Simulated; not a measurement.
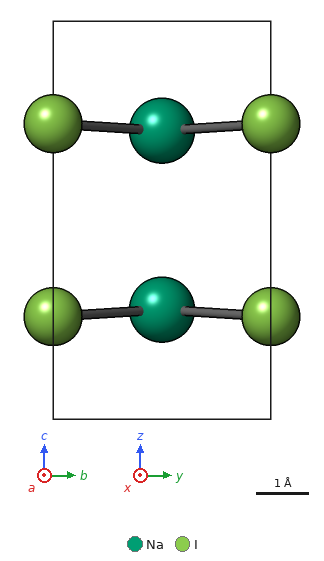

Energy scan for crystalline NaI (Pmma), in which the ratio of the cell's length along z to its lengths across, counted as 1 for the reference, is changed at fixed volume (a c/a path), with the atoms kept at their fractional coordinates. x, y and z are the Cartesian axes of the input. The picture shows the reference cell. Style: ball-and-stick. Shown: the cell of the calculation, along the a axis.

Computed with DFT PBE+D3(BJ), scalar-relativistic, plane waves, PAW. Settings: plane-wave cutoff 420 eV; k-point mesh 6 × 6 × 4; occupations gaussian; smearing width 0.05 eV; no spin polarisation. Energies (free energies at the smearing named) are counted from the cell as listed in its source, which wasn't relaxed.

Input
```yaml
crystal:
  lattice:
    - [4.6222093067, 0.0, 0.0]
    - [0.0, 4.2697016003, 0.0]
    - [0.0, 0.0, 7.798384]
  atoms:
    - { symbol: Na, position: [0.25, 0.5, 0.275031] }
    - { symbol: Na, position: [0.75, 0.5, 0.724969] }
    - { symbol: I, position: [0.25, 0.0, 0.742427] }
    - { symbol: I, position: [0.75, 0.0, 0.257573] }
basis:
  ecutwfc: 420
kpoints:
  mp_grid: { grid: [6, 6, 4] }
hamiltonian:
  xc: pbe
  dispersion: d3bj
scf:
  occupations: { method: gaussian, width: 0.05 }
output:
  forces: true
  stress: true
  eigenvalues: true
```

Command:
```bash
dft run input.yaml --threads 1 --pin off --max-ram 1228MiB --backend cpu --events-out ev --progress --plain --runs-dir out
```

What energies does the calculation give (the relative ratio: 0.85, 0.92, 0.96, 1.00, 1.10, 1.20)?

| axial ratio over its reference value | energy change (meV/atom) |
| --- | --- |
| 0.85 | 33.3 |
| 0.92 | 8.9 |
| 0.96 | 2.0 |
| 1.00 | 0.0 |
| 1.10 | 15.6 |
| 1.20 | 59.1 |

The lowest computed point lies at the relative ratio 1.00 (0.0 meV/atom). At the ends of the scan the energy is 33.3 meV/atom (0.85) and 59.1 meV/atom (1.20). The unrelaxed reference is under a pressure of −0.9 GPa. The distortion keeps the space group Pmma. At the relative ratio 1.20 the cell of the drawing goes a 4.622 → 4.350 Å, b 4.270 → 4.018 Å, c 7.798 → 8.806 Å.

The computed profile:

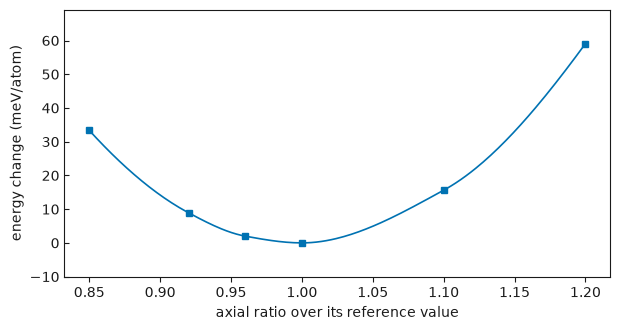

Cost: 6 of the runs behind this (PBE+D3(BJ) single point; inputs of 4 atoms) took 24 to 26 s of wall time each (median 25 s), on one thread (processor not recorded). The program was a development build.
